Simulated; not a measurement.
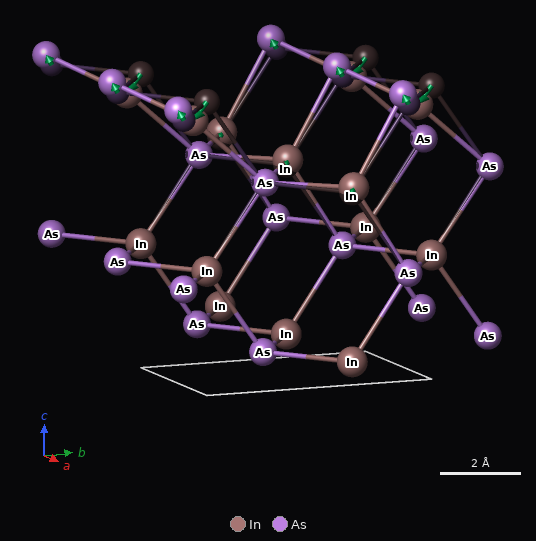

A constrained relaxation of a slab of composition InAs (cut from the F-43m phase). The starting structure is drawn faded, the final one solid; green arrows show the displacements, at their true length.

The picture is a ball-and-stick view of the cell of the calculation, outlined in the plane, without the vacuum, seen slightly off an axis.

Case: clean slab, lower half held. The slab is the (1 1 0) face of InAs. 4 atoms are held fixed.

The calculation used DFT PBEsol, scalar-relativistic, plane waves, PAW.

Input file:
```yaml
crystal:
  lattice:
    - [4.3044884345, 0.0, 0.0]
    - [0.0, 6.0874659231, 0.0]
    - [0.0, 0.0, 23.4567326517]
  atoms:
    - { symbol: In, position: [0.5, 0.5, 0.3623693089] }
    - { symbol: As, position: [0.0, 0.25, 0.3623693089] }
    - { symbol: In, position: [0.0, 0.0, 0.454123103] }
    - { symbol: As, position: [0.5, 0.75, 0.454123103] }
    - { symbol: In, position: [0.5, 0.5, 0.545876897] }
    - { symbol: As, position: [0.0, 0.25, 0.545876897] }
    - { symbol: In, position: [0.0, 0.0, 0.6376306911] }
    - { symbol: As, position: [0.5, 0.75, 0.6376306911] }
basis:
  ecutwfc: 420
kpoints:
  mp_grid: { grid: [7, 5, 1] }
hamiltonian:
  xc: pbesol
scf:
  occupations: { method: gaussian, width: 0.1 }
output:
  forces: true
  eigenvalues: true
  write_density: true
  write_potential: true
  elf: true
  volumetric_format: npy
relax:
  adjacent_minimum: "off"
  f_tol: 0.03
  max_steps: 70
  constraints: [{ sites: [0, 1, 2, 3] }]
efield:
  axis: 3
  dipole_correction: true
  ramp_width: 0.04
```

Run as
```bash
dft run input.yaml --threads 4 --pin off --max-ram 10240MiB --backend cpu --events-out ev --progress --plain --runs-dir out
```

> Atoms of which element are displaced furthest, and by how much?

Indium: up to 0.59 Å, against 0.29 Å for arsenic.

> What did the optimiser do to the structure, and how much energy did it gain?

In7 moves most: 0.59 Å at 40° to the normal (−c side). By element the largest moves are In 0.59 Å, As 0.29 Å. The cell doesn't change. Some distances before and after: As4–In5 2.636 → 2.711 Å, As6–In7 2.636 → 2.593 Å, In7–As8 2.636 → 2.609 Å, In3–As6 2.636 → 2.663 Å. Bond angles that change, for instance: In5–As8–In7 109.5° → 91.0°, In3–As6–In7 109.5° → 94.9°, As6–In7–As8 109.5° → 123.4°. Over 4 geometry steps the energy falls by 0.517 eV per cell of the calculation. Largest force component left free by the constraints: 0.99 eV/Å at the start, 0.017 eV/Å at the end.

A run of the PBEsol relaxation behind this (8 atoms in its input) took 26 s of wall time on 4 threads of AMD EPYC 9R45 (Zen 5), with a peak memory of 1.5 GiB. The host was shared with other jobs. The program was a development build.
